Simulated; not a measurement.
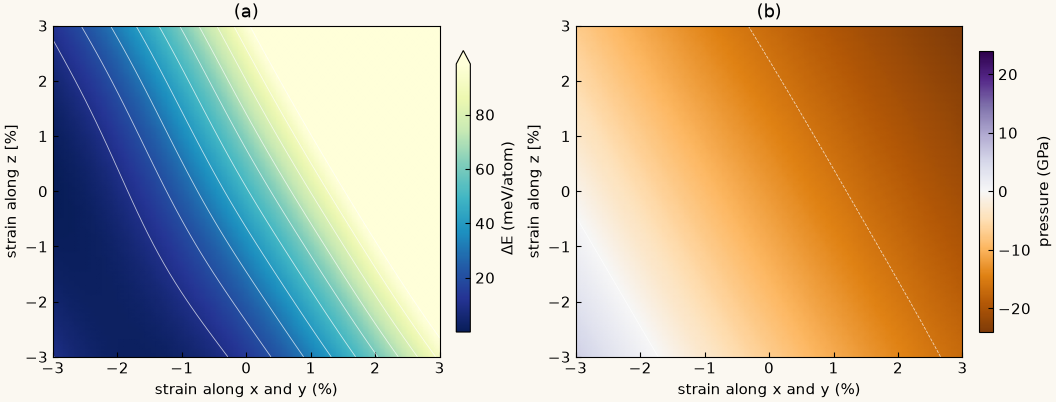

ZrIr (Pm-3m, No. 221; 2 atoms in the cell). The cell is strained homogeneously, by one strain along x and y and another along z, with fractional coordinates fixed (x, y and z along the cube axes). The first coordinate is: strain along x and y; the second: strain along z. The grid has 5 × 5 points. Points are written as (first, second). Energies: meV/atom, counted from the lowest grid point. The reference cell is the one listed in the database, not relaxed at this level. Computed with DFT LDA, scalar-relativistic, plane waves, PAW. Settings: cutoff 420 eV, k-mesh 14×14×14, gaussian smearing 0.15 eV, no spin polarisation.

Panel (a) is the energy and panel (b) the computed pressure on the same grid.

In the figure: a smooth colour map with a few white contour lines, one colour for all values above the top of the scale. Between grid points the surface is interpolated.

### How does the pressure vary over the map, and what is it at the lowest grid point?

It runs from −24.0 GPa at (3.0 %, 3.0 %) to 6.0 GPa at (−3.0 %, −3.0 %). At the lowest grid point, (−3.0 %, 0.0 %), it is −1.0 GPa. That point lies on the edge of the scan.
